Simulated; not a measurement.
# A point defect in BaTiO3: what the electrons do

Supercell: a = 8.00 Å, b = 8.00 Å, c = 8.04 Å, α = 90.00°, β = 90.00°, γ = 90.00°.

The calculation used DFT PBE, scalar-relativistic, plane waves, PAW.

Core electrons are frozen (PAW), so the maps are meaningful between the atoms, not at the nuclei.

## 1. The defect

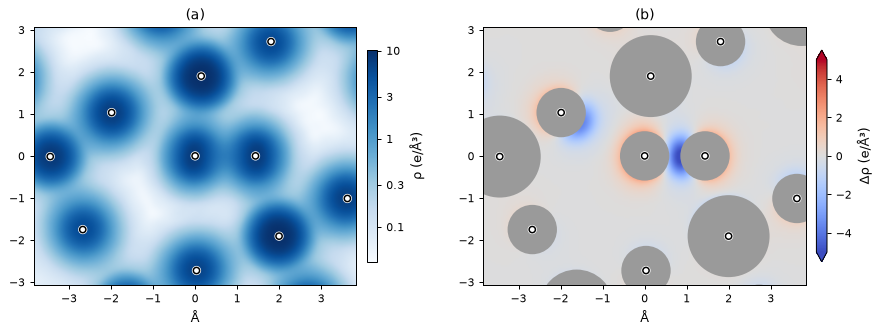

A point defect in BaTiO3, in a 40-site supercell (relaxed): (a) valence pseudo-density and (b) its difference from the perfect crystal, on a plane through the defect site (centre) and two of its neighbours; periodic copies of the defect may show near the edges. Circles mark nuclei; grey discs cover the cores in (b).

Host space group P4mm; k mesh 2×2×2, Gaussian smearing of 0.05 eV; spin-polarised. Periodic copies of the defect are only 8.0 Å apart, so its states may overlap. The defect started at one place with small seeded moments; other sites and spin states weren't tried.

> Which defect is it: interstitial O, an oxygen vacancy or interstitial Li?

Interstitial O: the cell holds an extra atom off the host sites. Counted by group (filled d shells left out), the cell holds 6 valence electrons more than the perfect one, and no moment.

## 2. States near the Fermi level

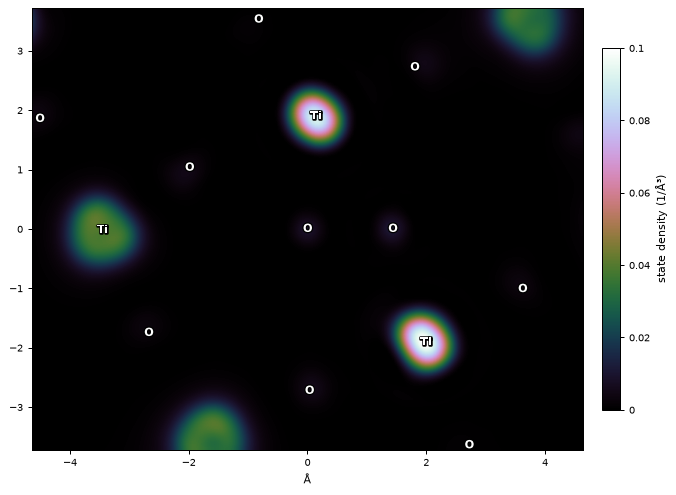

Interstitial O in BaTiO3 (40-site supercell, relaxed). Density of the Kohn–Sham states between +1.09 and +1.70 eV from the Fermi level (set midway between the highest filled and lowest empty level), scaled to one electron: a map on a plane through the defect site (centre) and two of its neighbours; periodic copies of the defect may show near the edges.

> Is this a localised defect state, and where does it sit?

The summed density of these states is spread over much of the cell: under 10 % lies on the two atoms within 1.7 Å of the site, out of 41. The largest shares are on one Ti atom 4.3 Å from the site (10 %), one Ti atom 4.7 Å from the site (10 %), one Ti atom 2.8 Å from the site (10 %) and one Ti atom 5.6 Å from the site (10 %).
Shares are sums over atomic cells sized by the Bader volumes.
Projected on a minimal set of atomic orbitals, a measure other than the cells, its character is Ti 3d (90 %) and O 2p (10 %).
The window holds 3 spin-orbitals, empty.
The perfect supercell's gap on this k mesh is 1.8 eV (semilocal functionals narrow gaps, and a coarse mesh can miss the band edges).

## 3. Changing the charge

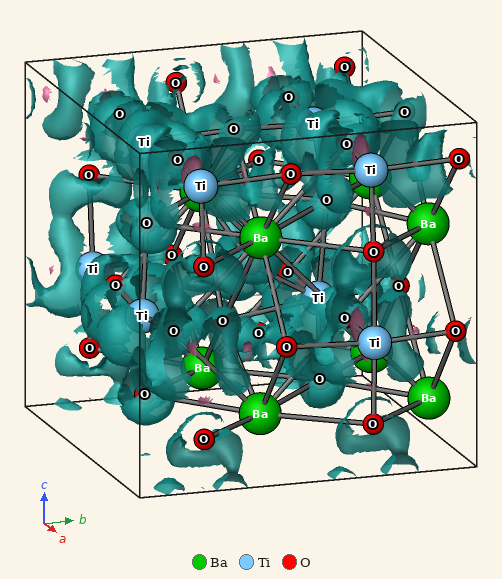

Interstitial O in BaTiO3 (40-site supercell, charge −1 at the neutral defect's positions). Change of density from the neutral defect, for each electron added, positive where density is gained: teal surfaces at +0.003 and pink ones at −0.003 1/Å³, in the supercell (defect at the centre) seen slightly off an axis (the regions close to the nuclei are left out). Cores are masked to 1.0 Å (Ba), 1.0 Å (Ti) and 0.6 Å (O).

Host space group P4mm; k mesh 2×2×2, Gaussian smearing of 0.05 eV; spin-polarised; the charge is compensated by a uniform background, with no correction for the cell's size. The O atom has relaxed 1.2 Å away from where it was put; distances are from its end position. Periodic copies of the defect are only 8.0 Å apart, so its states may overlap. The defect started at one place with small seeded moments; other sites and spin states weren't tried.

> Where does the charge come from or go?

The map is the change of the whole density, so it holds the host's screening as well as the carrier: under 10 % of it stands above the even share that like atoms far from the site hold, and under 10 % lies on the two atoms within 1.7 Å of the site, out of 41.
Shares are sums over atomic cells sized by the Bader volumes.
The moment goes from 0.0 to 0.5 μB; a value that isn't whole means levels partly filled under the smearing.
The charged cell has no gap at its Fermi level and the moment changes by less than the charge: the charge is exchanged largely with partly filled bands or levels, so in this small cell it isn't a clean charge state of the defect, whatever the isolated defect does.

Run times: 5 timed runs behind this (inputs of 40 to 41 atoms) needed 10 s to 10 min of wall time each (median 5 min), on 4 threads of Arm Neoverse V2. Launch command: `dft run input.yaml --threads 4 --pin off --max-ram 10240MiB --backend cpu --events-out ev --progress --plain --runs-dir out`. The machines were shared, so the times are rough. The program was a development build.
